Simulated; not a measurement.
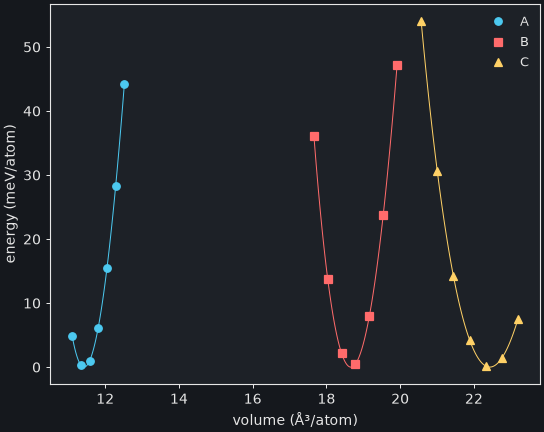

The picture above shows the energy against volume, with one curve for each element, for Cu, Hf and Ta (all in space group Fm-3m (No. 225)). The labels are replaced by letters.

How it was computed, with an electronic-structure code: all-electron LAPW DFT, no spin polarisation; energies at scaled volumes of the given cell, shape and fractions fixed, counted from the fit's minimum, third-order Birch-Murnaghan fit. Level: r2SCAN.

occupations Fermi–Dirac; smearing width 0.05 eV; potentials all electron LAPW, scalar relativistic.

### Which letter stands for which compound?

A: Cu; B: Ta; C: Hf.

Timing: 3 timed runs behind this (r2SCAN equation of state) needed 57 to 78 s of wall time each, on one thread of various AMD EPYC and Arm Neoverse processors. The hosts were shared with other jobs. The program was a development build.
